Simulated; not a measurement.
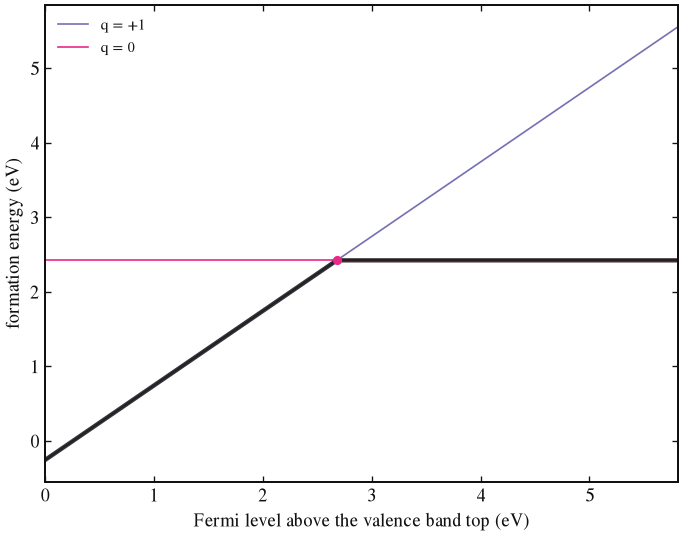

The figure shows the formation energy of each charge state against the Fermi level for V on Si in SiO₂. The thick line follows the lowest charge state; the axis spans the host's computed gap.

Cell as given: a = 5.085 Å, b = 5.085 Å, c = 5.085 Å, α = 121.34°, β = 121.34°, γ = 87.69°; 6 atoms.

Computed with an electronic-structure code: plane-wave DFT with PAW datasets, no spin-orbit coupling: charge states of a defect in a supercell, each relaxed, energies with the Fermi level at the host's valence band top, point-charge and alignment terms added, levels over that top; states with a carrier in a band of the host get no energy and no level, and a charge is named only where none of them lies lower; host gap over the whole zone. Level: PBEsol.

host atoms in supercell 24; wave cutoff 420 eV; k mesh 2×2×2; k shift (0.5, 0.5, 0.5) (mesh steps); xc grid 2; gaussian smearing 0.02 eV; start displacement 0 Å; electrons started on no chosen atoms; host gap 5.817 eV.

**Where do the charge transition levels lie?**

The stable charge changes at 2.68 eV (+1/0) above the valence band top.

**Which charge is stable in p-type, intrinsic and n-type conditions?**

Of the charges run, the lowest is +1 at the valence band top, 0 at mid-gap and 0 at the conduction band bottom, 5.82 eV higher.

Keep in mind: net starting moment lost; no random start, atoms held to the supercell's symmetry; potential alignment in doubt; small supercell.

The computed values:

```
charge  formation energy with the Fermi level at the valence band top (eV)
    +1                                                               -0.26
     0                                                                2.42
```

Wall times with 24 atoms in the input: PBEsol single point, 1 s; PBEsol relaxation (2 runs), 13 to 14 s each. They ran on 8 threads of Arm Neoverse V1. Launch command: `dft run input.yaml --threads 8 --pin off --max-ram 16384MiB --backend cpu --events-out ev --progress --plain --runs-dir out`. The times give a sense of scale, and aren't a controlled comparison. The machines were shared, and the program was a development build.
